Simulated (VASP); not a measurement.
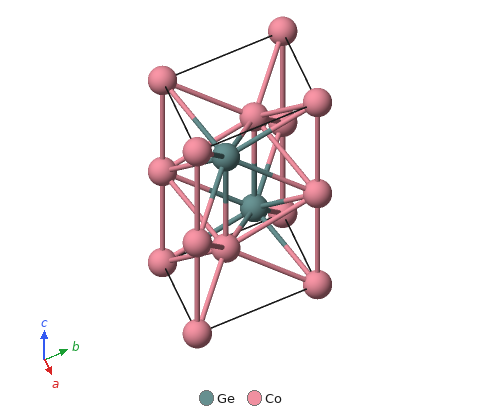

Co2Ge, space group P6_3/mmc (No. 194), a = 4.005 Å, b = 4.005 Å, c = 5.015 Å, α = 90.00°, β = 90.00°, γ = 120.00°

| site | Wyckoff | x | y | z |
| --- | --- | --- | --- | --- |
| Ge | 2c | 0.6667 | 0.3333 | 0.7500 |
| Co1 | 2d | 0.3333 | 0.6667 | 0.7500 |
| Co2 | 2a | 0.0000 | 0.0000 | 0.0000 |

Origin: a cell listed in the Materials Project, as set up for an electronic-structure calculation.

Q: Compute the Voronoi cell of each site (no radii): faces and volume.

A:
```csv
site,faces above 1 % of the sphere,volume (Å³),solid angle by neighbour (%)
Ge,11,11.45,Co 100
Co1,11,11.45,Ge 59 Co 41
Co2,14,11.95,Co 59 Ge 41
```

Weighted by multiplicity the volumes add up to the cell volume, 69.7 Å³.

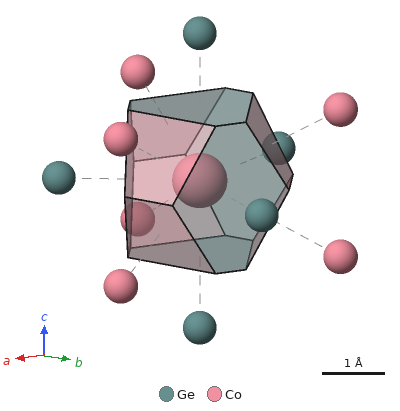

The computed Voronoi cell of Co1, with the neighbours that bound it.

Run time: the PBE single point behind this (6 atoms in its input) took 13 min on one MPI rank of Intel Xeon Platinum 8175M (Skylake/Cascade Lake). Command: `mpirun -np 1 vasp_std > vasp.out`. The host was shared, so the time is rough.
